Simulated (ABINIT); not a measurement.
**CdS: band-structure run**

CdS (F-43m, 2 atoms in the cell), computed with Kohn-Sham DFT of a periodic cell, rPW86PBE, spin-orbit coupling, JTH PAW PBE v2.0 (ABINIT 10.8.3).

The structure derives from an entry of the Crystallography Open Database. The run did not end well.

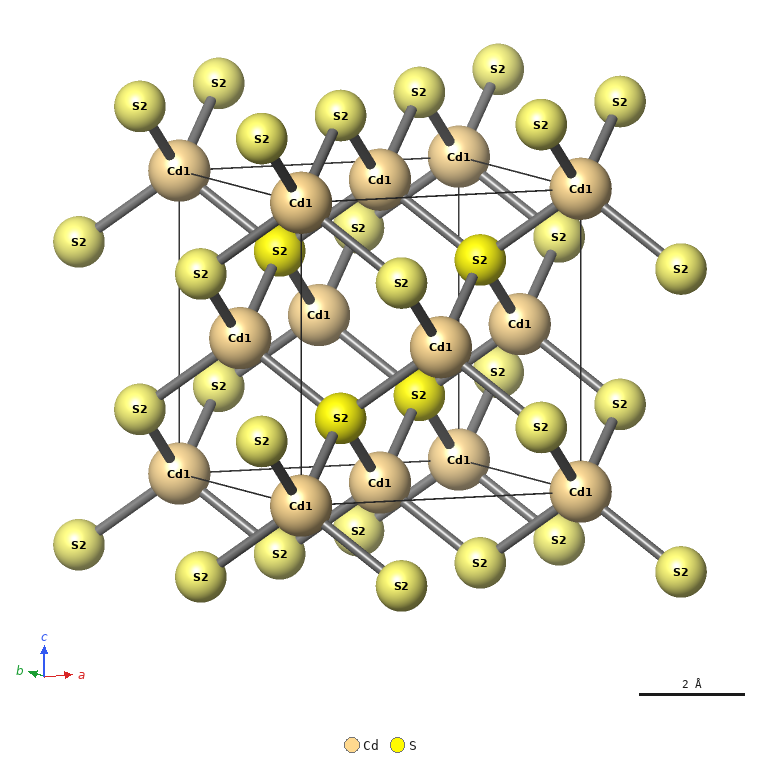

The structure as given in the input (ball-and-stick view of the cell 4 times as large as that of the calculation, set on its symmetry axes, seen slightly off an axis; neighbours outside the cell are drawn fainter; atoms are numbered from 1 in the order of the input). Near neighbours in the crystal (not all of them lie inside the picture): Cd has 4 S at 2.53 Å; S has 4 Cd at 2.53 Å.

**Outcome**

| quantity | value |
| --- | --- |
| outcome | stopped at the time limit |
| space group (tolerance 0.01 Å) | F-43m (216) |
| electrons treated | 18 |
| free energy | −1576.6567 eV |
| Fermi energy | 4.156 eV |
| gap on the k-point mesh | 0.98 eV |
| pressure | 5.16 GPa |
| largest force (length of the vector) | under 0.001 eV/Å |
| hardware | 1 thread of Arm Neoverse V1, 24 GiB of memory available, shared host |
| wall time | 15 min |
| peak memory | 0.26 GiB |

The run was cut off by its time limit, so the output is incomplete. Also noted for this run: Wavefunctions not converged for ikpt: 1, nnsclo: 100, max resid: #; Wavefunctions not converged for ikpt: 2, nnsclo: 100, max resid: #; Wavefunctions not converged for ikpt: 3, nnsclo: 100, max resid: #; Wavefunctions not converged for ikpt: 7, nnsclo: 100, max resid: #; Wavefunctions not converged for ikpt: 8, nnsclo: 100, max resid: #.

**Input**
```
# Datasets: ground state, then fixed potential
ndtset 2

# Pseudopotentials
pp_dirpath "./"
pseudos "Cd.GGA_PBE-JTH.xml, S.GGA_PBE-JTH.xml"

# Structure
acell 7.7942771716 7.7942771716 7.7942771716
rprim
     0.0000000000     0.7071067812     0.7071067812
     0.7071067812     0.0000000000     0.7071067812
     0.7071067812     0.7071067812     0.0000000000
ntypat 2
znucl 48 16
natom 2
typat 1 2
xred
     0.0000000000     0.0000000000     0.0000000000
     0.7500000000     0.7500000000     0.7500000000

# Plane-wave basis
ecut 20.0
pawecutdg 40.0

# Exchange and correlation
ixc -144130

# Bands and occupations
occopt 3
tsmear 0.05 eV

# Spin
nspinor 2
nspden 1
pawspnorb 1

# SCF cycle
nstep 100

# Output
iomode 3
prtwf 0
prteig 0
prtebands 0
enunit 1
prtden1 1
prtvha1 1
prtvclmb1 1
prtpot1 1

# Dataset 1
kptopt1 4
ngkpt1 8 8 8
nshiftk1 1
shiftk1 0.0 0.0 0.0
nband1 26
tolvrs1 1.0e-9

# Dataset 2: bands along G-X-W-K-G-L-U-W-L-K
iscf2 -2
getden2 1
nband2 34
nbdbuf2 2
tolwfr2 1.0e-12
kptopt2 -9
ndivsm2 6
prteig2 1
prtvol2 -3
kptbounds2
     0.0000000000     0.0000000000     0.0000000000
     0.5000000000     0.0000000000     0.5000000000
     0.5000000000     0.2500000000     0.7500000000
     0.3750000000     0.3750000000     0.7500000000
     0.0000000000     0.0000000000     0.0000000000
     0.5000000000     0.5000000000     0.5000000000
     0.6250000000     0.2500000000     0.6250000000
     0.5000000000     0.2500000000     0.7500000000
     0.5000000000     0.5000000000     0.5000000000
     0.3750000000     0.3750000000     0.7500000000
```

Launched with:
```bash
abinit run.abi > log 2>&1
```

**Log**
```
.Version 10.8.3 of ABINIT
 DATASET    1 : space group F2 3 (#196); Bravais cF (face-center cubic)
================================================================================
 Values of the parameters that define the memory need for DATASET  1.
     intxc =       0    ionmov =       0      iscf =      17    lmnmax =      18
     lnmax =       6     mgfft =      32  mpssoang =       3    mqgrid =    3001
     natom =       2  nloc_mem =       2    nspden =       1   nspinor =       2
    nsppol =       1      nsym =      12    n1xccc =       1    ntypat =       2
    occopt =       3   xclevel =       2
       mpw =        1459          nfft =       32768          nkpt =          52
 PAW method is used; the additional fine FFT grid is defined by:
   mgfftf=        48    nfftf =    110592
================================================================================
================================================================================

 DATASET    2 : space group F2 3 (#196); Bravais cF (face-center cubic)
================================================================================
 Values of the parameters that define the memory need for DATASET  2.
     intxc =       0    ionmov =       0      iscf =      -2    lmnmax =      18
     lnmax =       6     mgfft =      32  mpssoang =       3    mqgrid =    3001
     natom =       2  nloc_mem =       2    nspden =       1   nspinor =       2
    nsppol =       1      nsym =      12    n1xccc =       1    ntypat =       2
    occopt =       3   xclevel =       2
       mpw =        1459          nfft =       32768          nkpt =         103
 PAW method is used; the additional fine FFT grid is defined by:
   mgfftf=        48    nfftf =    110592
================================================================================
================================================================================

--------------------------------------------------------------------------------
------------- Echo of variables that govern the present computation ------------
--------------------------------------------------------------------------------
 -outvars: echo values of preprocessed input variables --------
            acell      7.7942771716E+00  7.7942771716E+00  7.7942771716E+00 Bohr
              amu      1.12411000E+02  3.20660000E+01
             ecut      2.00000000E+01 Hartree
           enunit           1
           getden1          0
           getden2          1
             iscf1         17
             iscf2         -2
              ixc     -144130
           jdtset        1    2
           kptopt1          4
           kptopt2         -9
         kptrlatt        8    0    0      0    8    0      0    0    8
          kptrlen1     6.23542174E+01
          kptrlen2     3.00000000E+01
            natom           2
            nband1         26
            nband2         34
           nbdbuf1          0
           nbdbuf2          2
           ndtset           2
           ndivsm1          0
           ndivsm2          6
            ngfft          32      32      32
          ngfftdg          48      48      48
             nkpt1         52
             nkpt2        103
          nspinor           2
            nstep         100
             nsym          12
           ntypat           2
           occopt           3
        pawcpxocc           2
        pawecutdg      4.00000000E+01 Hartree
        pawspnorb           1
         pawxcdev           0
        prtebands           0
           prteig1          0
           prteig2          1
           prtpot1          1
           prtpot2          0
         prtvclmb1          1
         prtvclmb2          0
           prtvha1          1
           prtvha2          0
           prtvol1          0
           prtvol2         -3
            prtwf           0
            rprim      0.0000000000E+00  7.0710678120E-01  7.0710678120E-01
                       7.0710678120E-01  0.0000000000E+00  7.0710678120E-01
                       7.0710678120E-01  7.0710678120E-01  0.0000000000E+00
           shiftk1     0.00000000E+00  0.00000000E+00  0.00000000E+00
           shiftk2     5.00000000E-01  5.00000000E-01  5.00000000E-01
          spgroup         196
           tolvrs1     1.00000000E-09
           tolvrs2     0.00000000E+00
           tolwfr1     0.00000000E+00
           tolwfr2     1.00000000E-12
           tsmear      1.83746611E-03 Hartree
            typat      1  2
           useylm           1
           xangst      0.0000000000E+00  0.0000000000E+00  0.0000000000E+00
                       4.3747499971E+00  4.3747499971E+00  4.3747499971E+00
            xcart      0.0000000000E+00  0.0000000000E+00  0.0000000000E+00
                       8.2670793639E+00  8.2670793639E+00  8.2670793639E+00
             xred      0.0000000000E+00  0.0000000000E+00  0.0000000000E+00
                       7.5000000000E-01  7.5000000000E-01  7.5000000000E-01
            znucl       48.00000   16.00000

================================================================================

 chkinp: Checking input parameters for consistency, jdtset=   1.

 chkinp: Checking input parameters for consistency, jdtset=   2.

================================================================================
== DATASET  1 ==================================================================

--- !DatasetInfo
iteration_state: {dtset: 1, }
dimensions: {natom: 2, nkpt: 52, mband: 26, nsppol: 1, nspinor: 2, nspden: 1, mpw: 1459, }
cutoff_energies: {ecut:  20.0, pawecutdg:  40.0, }
electrons: {nelect:   1.80000000E+01, charge:   0.00000000E+00, occopt:   3.00000000E+00, tsmear:   1.83746611E-03, }
meta: {optdriver: 0, ionmov: 0, optcell: 0, iscf: 17, paral_kgb: 0, }
...

 Real(R)+Recip(G) space primitive vectors, cartesian coordinates (Bohr,Bohr^-1):
 R(1)=  0.0000000  5.5113862  5.5113862  G(1)= -0.0907213  0.0907213  0.0907213
 R(2)=  5.5113862  0.0000000  5.5113862  G(2)=  0.0907213 -0.0907213  0.0907213
 R(3)=  5.5113862  5.5113862  0.0000000  G(3)=  0.0907213  0.0907213 -0.0907213
 Unit cell volume ucvol=  3.3482088E+02 bohr^3
 Angles (23,13,12)=  6.00000000E+01  6.00000000E+01  6.00000000E+01 degrees

 Coarse grid specifications (used for wave-functions):

 getcut: wavevector=  0.0000  0.0000  0.0000  ngfft=  32  32  32
         ecut(hartree)=     20.000   => boxcut(ratio)=   2.03936

 Fine grid specifications (used for densities):

 getcut: wavevector=  0.0000  0.0000  0.0000  ngfft=  48  48  48
         ecut(hartree)=     40.000   => boxcut(ratio)=   2.16307

--- Pseudopotential description ------------------------------------------------
- pspini: atom type   1  psp file is ./Cd.GGA_PBE-JTH.xml
 Pseudopotential format is: paw10
 basis_size (lnmax)=  6 (lmn_size= 18), orbitals=   0   0   1   1   2   2
 Spheres core radius: rc_sph= 2.50233826
 Shapefunction is BESSEL type: shapef(r,l)=aa(1,l)*jl(q(1,l)*r)+aa(2,l)*jl(q(2,l)*r)
 Radius for shape functions =  2.31074885
 Compensation charge density is not taken into account in XC energy/potential

- pspini: atom type   2  psp file is ./S.GGA_PBE-JTH.xml
 Pseudopotential format is: paw10
 basis_size (lnmax)=  4 (lmn_size=  8), orbitals=   0   0   1   1
 Spheres core radius: rc_sph= 1.90380259
 Shapefunction is SIN type: shapef(r)=[sin(pi*r/rshp)/(pi*r/rshp)]**2
 Radius for shape functions =  1.40128485
 Compensation charge density is not taken into account in XC energy/potential

   5.23237762E+02                                ecore*ucvol(ha*bohr**3)
--------------------------------------------------------------------------------

================================================================================

--- !BeginCycle
iteration_state: {dtset: 1, }
solver: {iscf: 17, nstep: 100, nline: 4, wfoptalg: 10, }
tolerances: {tolvrs: 1.00E-09, }
...

     iter   Etot(hartree)      deltaE(h)  residm     nres2
 ETOT  1  -57.875921417834    -5.788E+01 2.362E-01 5.463E+00
 ETOT  2  -57.938723589278    -6.280E-02 8.932E-02 6.612E-01
 ETOT  3  -57.939604524090    -8.809E-04 1.937E-02 2.165E-01
 ETOT  4  -57.940517507818    -9.130E-04 5.954E-02 6.354E-02
 ETOT  5  -57.940885830377    -3.683E-04 2.219E-02 2.822E-03
 ETOT  6  -57.940983334271    -9.750E-05 1.711E-02 8.330E-04
 ETOT  7  -57.941028898644    -4.556E-05 1.054E-02 3.417E-04
 ETOT  8  -57.941048141723    -1.924E-05 9.140E-03 4.844E-05
 ETOT  9  -57.941056731620    -8.590E-06 1.353E-02 4.463E-05
 ETOT 10  -57.941060637658    -3.906E-06 7.295E-03 6.583E-06
 ETOT 11  -57.941062487660    -1.850E-06 6.197E-03 4.979E-06
 ETOT 12  -57.941063364597    -8.769E-07 1.962E-03 4.999E-07
 ETOT 13  -57.941063784922    -4.203E-07 1.448E-03 7.988E-07
 ETOT 14  -57.941063985467    -2.005E-07 6.485E-04 2.754E-07
 ETOT 15  -57.941064084315    -9.885E-08 1.023E-03 1.811E-08
 ETOT 16  -57.941064132281    -4.797E-08 4.372E-04 2.648E-07
 ETOT 17  -57.941064156294    -2.401E-08 8.670E-04 5.123E-08
 ETOT 18  -57.941064167786    -1.149E-08 2.954E-04 2.002E-07
 ETOT 19  -57.941064173531    -5.745E-09 8.432E-04 8.192E-08
 ETOT 20  -57.941064176397    -2.866E-09 1.981E-04 1.663E-07
 ETOT 21  -57.941064177376    -9.793E-10 9.801E-04 4.848E-08
 ETOT 22  -57.941064178524    -1.147E-09 1.316E-04 1.513E-07
 ETOT 23  -57.941064178761    -2.369E-10 8.644E-04 1.154E-07
 ETOT 24  -57.941064178838    -7.743E-11 9.266E-05 9.189E-08
 ETOT 25  -57.941064178644     1.942E-10 6.756E-04 2.521E-08
 ETOT 26  -57.941064178604     4.017E-11 6.702E-05 5.809E-09
 ETOT 27  -57.941064178625    -2.160E-11 4.599E-04 3.844E-09
 ETOT 28  -57.941064178616     9.393E-12 4.468E-05 1.156E-10

 At SCF step   28       nres2   =  1.16E-10 < tolvrs=  1.00E-09 =>converged.

 Cartesian components of stress tensor (hartree/bohr^3)
  sigma(1 1)= -1.75376615E-04  sigma(3 2)=  0.00000000E+00
  sigma(2 2)= -1.75376615E-04  sigma(3 1)=  0.00000000E+00
  sigma(3 3)= -1.75376615E-04  sigma(2 1)=  0.00000000E+00

--- !ResultsGS
iteration_state: {dtset: 1, }
comment   : Summary of ground state results
lattice_vectors:
- [  0.0000000,   5.5113862,   5.5113862, ]
- [  5.5113862,   0.0000000,   5.5113862, ]
- [  5.5113862,   5.5113862,   0.0000000, ]
lattice_lengths: [   7.79428,    7.79428,    7.79428, ]
lattice_angles: [ 60.000,  60.000,  60.000, ] # degrees, (23, 13, 12)
lattice_volume:   3.3482088E+02
convergence: {deltae:  9.393E-12, res2:  1.156E-10, residm:  4.468E-05, diffor: null, }
etotal    :  -5.79410642E+01
entropy   :   0.00000000E+00
fermie    :   1.52717148E-01
cartesian_stress_tensor: # hartree/bohr^3
- [ -1.75376615E-04,   0.00000000E+00,   0.00000000E+00, ]
- [  0.00000000E+00,  -1.75376615E-04,   0.00000000E+00, ]
- [  0.00000000E+00,   0.00000000E+00,  -1.75376615E-04, ]
pressure_GPa:   5.1598E+00
xred      :
- [  0.0000E+00,   0.0000E+00,   0.0000E+00, Cd]
- [  7.5000E-01,   7.5000E-01,   7.5000E-01,  S]
cartesian_forces: # hartree/bohr
- [  2.44280214E-29,   2.44280214E-29,  -7.32840642E-29, ]
- [ -2.44280214E-29,  -2.44280214E-29,   7.32840642E-29, ]
force_length_stats: {min:   8.10185814E-29, max:   8.10185814E-29, mean:   8.10185814E-29, }
...

 Integrated electronic density in atomic spheres:
 ------------------------------------------------
 Atom  Sphere_radius  Integrated_density
    1        2.50234         10.48265530
    2        1.90380          3.60535597

================================================================================

 ----iterations are completed or convergence reached----

 Mean square residual over all n,k,spin=   12.625E-08; max=  44.683E-06
 reduced coordinates (array xred) for    2 atoms
       0.000000000000      0.000000000000      0.000000000000
       0.750000000000      0.750000000000      0.750000000000
 rms dE/dt=  3.8080E-28; max dE/dt=  5.3853E-28; dE/dt below (all hartree)
    1       0.000000000000      0.000000000000      0.000000000000
    2      -0.000000000000     -0.000000000000      0.000000000000

 cartesian coordinates (angstrom) at end:
    1      0.00000000000000     0.00000000000000     0.00000000000000
    2      4.37474999712710     4.37474999712710     4.37474999712710

 cartesian forces (hartree/bohr) at end:
    1      0.00000000000000     0.00000000000000    -0.00000000000000
    2     -0.00000000000000    -0.00000000000000     0.00000000000000
 frms,max,avg= 4.6776100E-29 7.3284064E-29   0.000E+00  0.000E+00  0.000E+00 h/b

 cartesian forces (eV/Angstrom) at end:
    1      0.00000000000000     0.00000000000000    -0.00000000000000
    2     -0.00000000000000    -0.00000000000000     0.00000000000000
 frms,max,avg= 2.4053238E-27 3.7684181E-27   0.000E+00  0.000E+00  0.000E+00 e/A
 length scales=  7.794277171600  7.794277171600  7.794277171600 bohr
              =  4.124553851874  4.124553851874  4.124553851874 angstroms
 Fermi (or HOMO) energy (eV) =   4.15565   Average Vxc (eV)=  -8.89896
 Eigenvalues (   eV  ) for nkpt=  52  k points:
 kpt#   1, nband= 26, wtk=  0.00195, kpt=  0.0000  0.0000  0.0000 (reduced coord)
  -8.79074   -8.79074   -4.35926   -4.35926   -4.35926   -4.35926   -3.86318   -3.86318
  -3.49014   -3.49014   -3.49014   -3.49014    3.58904    3.58904    3.62987    3.62987
   3.62987    3.62987    4.61384    4.61384    9.86152    9.86153   10.29061   10.29061
  10.29061   10.29065
 prteigrs : prtvol=0 or 1, do not print more k-points.

--- !EnergyTerms
iteration_state     : {dtset: 1, }
comment             : Components of total free energy in Hartree
kinetic             :  1.73666137307953E+01
hartree             :  1.42906558851566E+01
xc                  : -6.98397961075423E+00
Ewald energy        : -4.26732001540100E+01
psp_core            :  1.56273932233532E+00
local_psp           : -4.45682900464568E+01
PAW spherical_terms :  3.06439258837145E+00
internal            : -5.79410682845623E+01
'-kT*entropy'       : -1.71660044291406E-08
total_energy        : -5.79410683017283E+01
total_energy_eV     : -1.57665678906309E+03
...

--- !EnergyTermsDC
iteration_state     : {dtset: 1, }
comment             : '"Double-counting" decomposition of free energy'
band_energy         : -1.63712364909840E+00
Ewald energy        : -4.26732001540100E+01
psp_core            :  1.56273932233532E+00
xc_dc               : -1.35597869274387E+01
PAW spherical_terms : -1.63369275323813E+00
internal            : -5.79410641614499E+01
'-kT*entropy'       : -1.71660044291406E-08
total_energy_dc     : -5.79410641786159E+01
total_energy_dc_eV  : -1.57665667686749E+03
...

--- !EnergyTermsWithPAWCore
iteration_state     : {dtset: 1, }
comment             : 'Components of total free energy, including PAW core contributions'
Total energy        : -5.99617522534694E+03
Total energy DC     : -5.99617522122383E+03
Total energy (eV)   : -1.63164240055498E+05
Total energy DC (eV): -1.63164239943302E+05
...

 Cartesian components of stress tensor (hartree/bohr^3)
  sigma(1 1)= -1.75376615E-04  sigma(3 2)=  0.00000000E+00
  sigma(2 2)= -1.75376615E-04  sigma(3 1)=  0.00000000E+00
  sigma(3 3)= -1.75376615E-04  sigma(2 1)=  0.00000000E+00

-Cartesian components of stress tensor (GPa)         [Pressure=  5.1598E+00 GPa]
- sigma(1 1)= -5.15975816E+00  sigma(3 2)=  0.00000000E+00
- sigma(2 2)= -5.15975816E+00  sigma(3 1)=  0.00000000E+00
- sigma(3 3)= -5.15975816E+00  sigma(2 1)=  0.00000000E+00

================================================================================
== DATASET  2 ==================================================================

--- !DatasetInfo
iteration_state: {dtset: 2, }
dimensions: {natom: 2, nkpt: 103, mband: 34, nsppol: 1, nspinor: 2, nspden: 1, mpw: 1459, }
cutoff_energies: {ecut:  20.0, pawecutdg:  40.0, }
electrons: {nelect:   1.80000000E+01, charge:   0.00000000E+00, occopt:   3.00000000E+00, tsmear:   1.83746611E-03, }
meta: {optdriver: 0, ionmov: 0, optcell: 0, iscf: -2, paral_kgb: 0, }
...

 mkfilename : getden/=0, take file _DEN from output of DATASET   1.

 Real(R)+Recip(G) space primitive vectors, cartesian coordinates (Bohr,Bohr^-1):
 R(1)=  0.0000000  5.5113862  5.5113862  G(1)= -0.0907213  0.0907213  0.0907213
 R(2)=  5.5113862  0.0000000  5.5113862  G(2)=  0.0907213 -0.0907213  0.0907213
 R(3)=  5.5113862  5.5113862  0.0000000  G(3)=  0.0907213  0.0907213 -0.0907213
 Unit cell volume ucvol=  3.3482088E+02 bohr^3
 Angles (23,13,12)=  6.00000000E+01  6.00000000E+01  6.00000000E+01 degrees

 Coarse grid specifications (used for wave-functions):

 getcut: wavevector=  0.0000  0.0000  0.0000  ngfft=  32  32  32
         ecut(hartree)=     20.000   => boxcut(ratio)=   2.03936

 Fine grid specifications (used for densities):

 getcut: wavevector=  0.0000  0.0000  0.0000  ngfft=  48  48  48
         ecut(hartree)=     40.000   => boxcut(ratio)=   2.16307
--------------------------------------------------------------------------------

================================================================================
```
